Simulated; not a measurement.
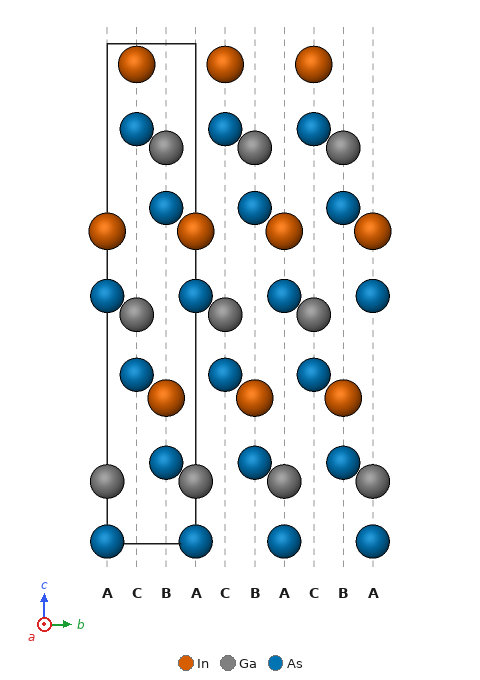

The picture looks along a close-packed row of the hexagonal mesh; c points upwards. The dashed lines mark the three columns A (0, 0), B (1/3, 2/3) and C (2/3, 1/3). The sequence starts with the first layer at or above the cell's origin.

The compound is InGaAs₂ (space group R3m, No. 160), taken as the input geometry of an electronic-structure calculation (not necessarily at equilibrium).

Read off the stacking sequence over one period.

Answer. As(A) – Ga(A) – As(B) – In(B) – As(C) – Ga(C) – As(A) – In(A) – As(B) – Ga(B) – As(C) – In(C) (twelve layers in 20.70 Å).

How are the As layers alone stacked?

Answer. As layers alone: ABCABC, the cubic close-packed type.

Which positions between or in the As layers do the other atoms fill?

Answer. Ga: three tetrahedral sites; In: three tetrahedral sites in each hexagonal cell.
